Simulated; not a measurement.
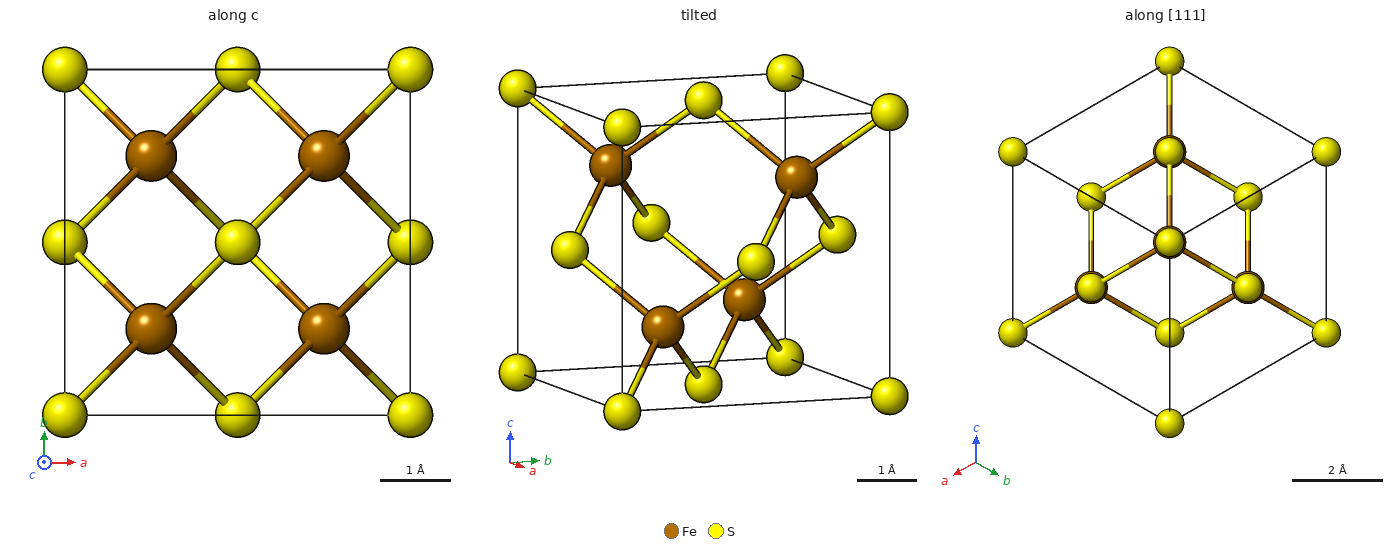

A ball-and-stick rendering, viewed along the c axis, slightly off an axis and along [111]. The frame is the conventional unit cell; atoms at its boundary are shown with their periodic copies.

The composition is FeS.

Q: Identify the structure type.

A: Zinc blende (sphalerite type).

Q: What is Fe bonded to?

A: Each Fe has four S in a tetrahedral arrangement at about 2.1 Å.

Q: How do the bonded atoms link up through the crystal?

A: The bonds build a three-dimensional framework.

The initial geometry was a structure listed in the Materials Project, with elements exchanged, so it need not be a known form of the compound. The picture shows the end point of a geometry optimisation with DFT PBE, scalar-relativistic, plane waves, PAW.

Run time: the PBE cell relaxation behind this (2 atoms in its input) took 11 s of wall time on one thread (processor not recorded). The program was a development build.
